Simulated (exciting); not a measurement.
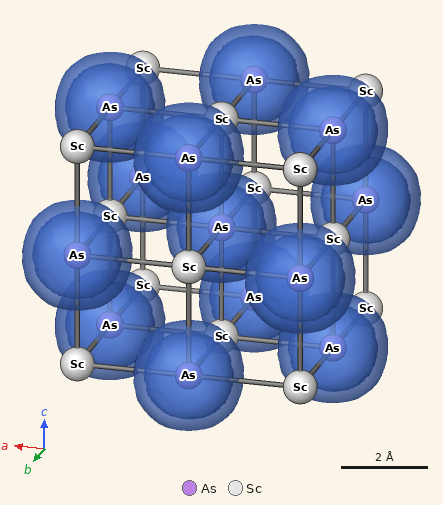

*ScAs. Isosurface of the ELF at 0.65 (blue), seen at an oblique angle. Core shells and regions of very low density are left out. Sticks mark near contacts.*

Space group Fm-3m.

Level of theory: exciting Kohn-Sham DFT of a periodic cell, PBE, all-electron LAPW+lo, shipped species files in exciting.

Where are the electrons localised?

The ELF exceeds this value in four regions wrapped around As (the valence shell of each), counted in one cell of 8 atoms. Any copies at cell faces, edges or corners count once. Profiles from the grid: Sc–As (2.73 Å): the ELF peaks at about 0.75 in the valence shell of As, 1.1 Å from its nucleus, and is about 0.45 at the midpoint.

The PBE single point behind this (2 atoms in its input) took 41 s of wall time on 4 threads of AMD EPYC 7R43 (Zen 3). The command was `OMP_NUM_THREADS=4 exciting_smp`. The host was shared with other jobs.
